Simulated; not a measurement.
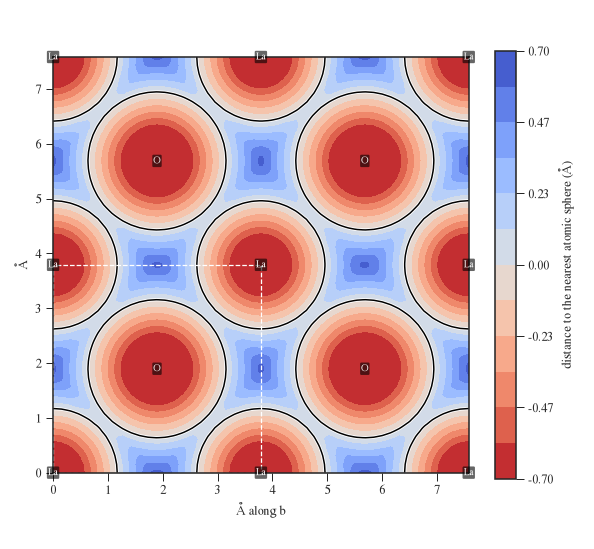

Map of the distance to the nearest atomic sphere in LaAlO$_{3}$ in space group Pm-3m, computed on the section x = 0.000 (parallel to b and c; the dashed line is one cell). The black line marks the spheres' surfaces; positive values are empty space; unlabelled circles belong to atoms above or below the section.

Atoms are hard spheres with Shannon crystal radii (six-coordinate where tabulated): La 1.17 Å, Al 0.68 Å, O 1.26 Å.

Source of the atomic positions: a calculation's input that goes back to an entry of the Crystallography Open Database (an earlier step may have relaxed or displaced it).

```
La Al O
1.0
     3.79130    0.00000    0.00000
     0.00000    3.79130    0.00000
     0.00000    0.00000    3.79130
La Al O
1 1 3
Direct
  0.00000 0.00000 0.00000
  0.50000 0.50000 0.50000
  0.00000 0.50000 0.50000
  0.50000 0.00000 0.50000
  0.50000 0.50000 0.00000
```

Where is the largest hole in this section, and how large is it?

At 0.000, 0.000, 0.500 (fractional), where the distance reaches 0.64 Å; it is enclosed by 4 O + 2 La in an octahedral arrangement. It is the largest hole of the crystal.

How much of the crystal lies outside the spheres?

About 39 % of the cell's volume, and 36 % of this section's area.

What can pass through?

The largest sphere that fits anywhere has a diameter of 1.27 Å; the largest that can travel through the crystal, about 0.6 Å.

Run time: the calculation behind this (5 atoms in its input) took 19 s of wall time on 2 threads (processor not recorded). The program was a development build.
